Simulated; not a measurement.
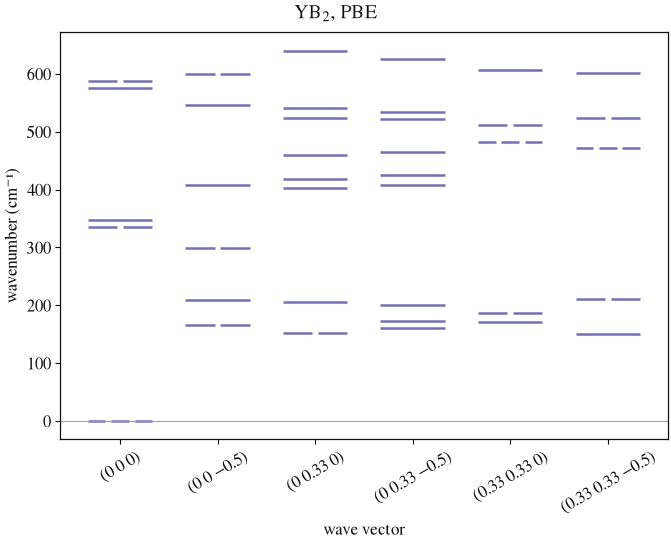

Plotted: phonon frequencies at several wave vectors (in fractions of the reciprocal vectors of the given cell) for YB₂, space group P6/mmm (No. 191). Imaginary frequencies are drawn as negative.

The given structure:
```yaml
crystal:
  lattice:
    - [3.31437, 0.00000, 0.00000]
    - [-1.65719, 2.87033, 0.00000]
    - [0.00000, 0.00000, 3.89110]
  atoms:
    - { symbol: Y, position: [0.00000, 0.00000, 0.00000] }
    - { symbol: B, position: [0.33333, 0.66667, 0.50000] }
    - { symbol: B, position: [0.66667, 0.33333, 0.50000] }
```

How it was computed, with an electronic-structure code: harmonic phonon frequencies at the irreducible points of a q mesh with atoms at rest in the given cell, q in fractions of the reciprocal cell vectors, no long-range term at q = 0, imaginary frequencies are negative, the first points where there are many; plane waves with PAW datasets. Level: PBE, no spin polarisation.

```json
{"setting": "wave cutoff", "value": "420 eV"}
{"setting": "k mesh", "value": "12×12×12"}
{"setting": "occupations", "value": "Fermi–Dirac"}
{"setting": "smearing width", "value": "0.15 eV"}
{"setting": "volume relative to the relaxed cell", "value": "1.02"}
{"setting": "phonon method", "value": "linear response"}
{"setting": "q mesh", "value": "3×3×2"}
```

**What do the frequencies say about stability?**

No frequency is imaginary, so the structure is stable to these displacements at the wave vectors computed.

**Where does the highest mode lie?**

The highest mode among the wave vectors computed lies at 639.9 cm⁻¹, at (0 0.33 0).

Caveats: levels loosely converged; metal sensitive to the k mesh.

Timing: the PBE phonon run behind this needed 3.8 min of wall time on 2 threads of Intel Xeon Platinum 8259CL (Skylake/Cascade Lake), with a peak memory of 0.97 GiB. Command: `dft run input.yaml --threads 2 --pin off --max-ram 6144MiB --backend cpu --events-out ev --progress --plain --runs-dir out`. The host was shared, and the program was a development build.
